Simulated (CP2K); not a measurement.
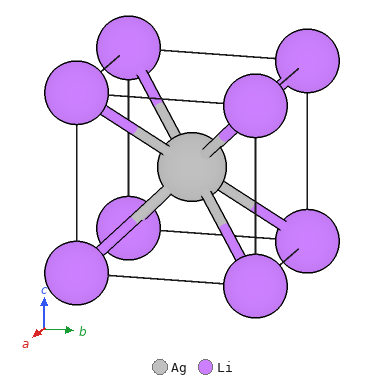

System: LiAg, space group Pm-3m (No. 221). The picture shows the conventional cell.

The given structure:
```yaml
crystal:
  lattice:
    - [3.16800, 0.00000, 0.00000]
    - [0.00000, 3.16800, 0.00000]
    - [0.00000, 0.00000, 3.16800]
  atoms:
    - { symbol: Ag, position: [0.50000, 0.50000, 0.50000] }
    - { symbol: Li, position: [0.00000, 0.00000, 0.00000] }
```

Calculation (CP2K 2026.2): DFT in Gaussian orbitals with a plane-wave density, no spin polarisation; energies at scaled volumes of the given cell, shape and fractions fixed, counted from the fit's minimum, third-order Birch-Murnaghan fit. Level: PBE.

k mesh 8×8×8; occupations Fermi–Dirac; smearing width 0.05 eV; potentials GTH PBE with UZH TZVP basis; density cutoff 6123 eV; program settings ngrids 4, basis sets Ag TZVP-MOLOPT-PBE-GTH-q11, basis sets Li TZVP-MOLOPT-PBE-GTH-q3, cutoff ry 450 Ry, rel cutoff ry 60 Ry.

What does the calculation give for the energy against volume? The volume takes the values 14.94, 15.26, 15.58, 15.90, 16.22, 16.53, 16.85 Å³/atom.

A third-order Birch–Murnaghan fit gives V0 = 16.00 Å³/atom, B0 = 43 GPa and B′ = 4.8. The energy is 10.69 meV/atom at volume 14.94 Å³/atom and 5.49 meV/atom at 16.85 Å³/atom; the lowest computed point is at volume 15.90 Å³/atom (0.09 meV/atom), in a single well.

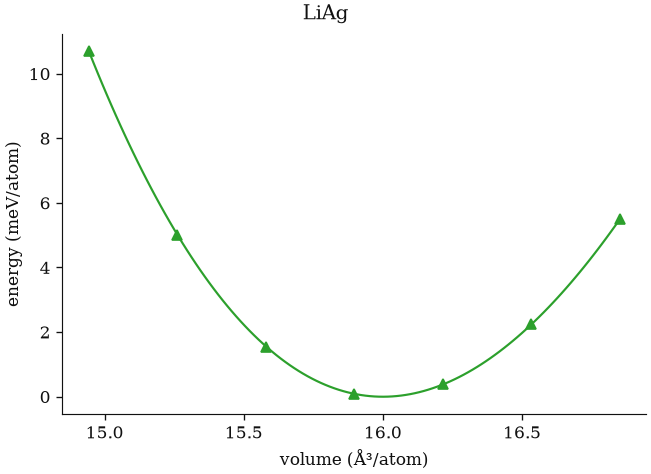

Time and hardware: the PBE equation of state behind this (2 atoms in its input) needed 6.2 min on one thread of Arm Neoverse V2. The host was shared with other jobs.
